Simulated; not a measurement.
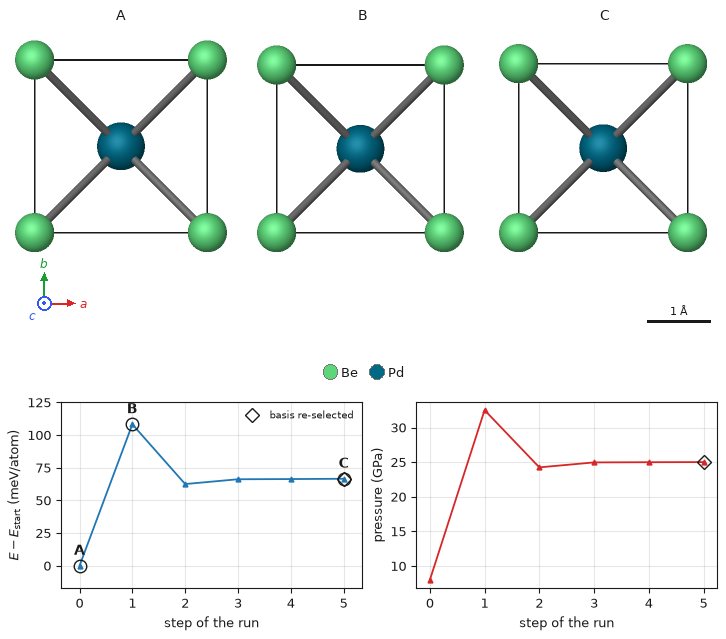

Frames of a relaxation of a crystal of BePd (set up in Pm-3m), marked on the history of the run. Style: ball-and-stick. Shown: the cell of the calculation, along the c axis.

Case: relaxed at 25 GPa.

These are results of an electronic-structure code, DFT PBEsol, scalar-relativistic, plane waves, PAW, not measurements.

Input file:
```yaml
crystal:
  lattice:
    - [2.7631085128, 0.0, 0.0]
    - [0.0, 2.7631085128, 0.0]
    - [0.0, 0.0, 2.7631085128]
  atoms:
    - { symbol: Be, position: [0.0, 0.0, 0.0] }
    - { symbol: Pd, position: [0.5, 0.5, 0.5] }
basis:
  ecutwfc: 420
kpoints:
  mp_grid: { grid: [16, 16, 16] }
hamiltonian:
  xc: pbesol
scf:
  occupations: { method: fermi_dirac, width: 0.15 }
output:
  forces: true
  stress: true
  eigenvalues: true
relax:
  adjacent_minimum: "off"
  f_tol: 0.001
  max_steps: 60
  cell: { stress_tol: 0.02, p_target: 25.0 }
```

Command:
```bash
dft run input.yaml --threads 1 --pin off --max-ram 3072MiB --backend cpu --events-out ev --progress --plain --runs-dir out
```

Describe the path.

Answer. The energy rises by 66.6 meV per atom in 4 accepted moves (5 points after the start). With the target pressure of 25 GPa, the enthalpy E + pV changes by −37.3 meV per atom. All forces vanish by symmetry, so only the cell relaxes. Pressure: 7.99 GPa at the start and 25.02 GPa at the end. The SCF was repeated once at an unchanged geometry on a basis and grid sized afresh for the cell, which shifted the energy by 0.2 meV per atom at most. The atoms keep their places relative to the cell (all moves are under 0.005 Å). The drawn cell changes as follows: a = b = c 2.763 → 2.704 Å (−2.2 %); the volume changes by −6.3 %. Near-neighbour distances that change, for instance: Pd2–Pd2 2.763 → 2.704 Å, Be1–Pd2 2.393 → 2.341 Å. The space group stays Pm-3m (No. 221). Cost: 20 s on 1 thread of Arm Neoverse V1 (shared host), peak memory 0.34 GiB. Energy changes below include the shifts from bases selected anew. From step 0 to 1: volume −8.5 %, energy +108 meV per atom. From step 1 to 5: volume +2.4 %, energy −41.7 meV per atom.

```tsv
step	E − E(0), meV/atom	pressure, GPa	volume, Å³/atom	note
0	0.00	7.99	10.548	
1	108.31	32.52	9.647	
2	62.58	24.26	9.906	
3	66.25	24.97	9.882	
4	66.40	25.00	9.882	
5	66.62	25.02	9.882	same geometry, new basis
```
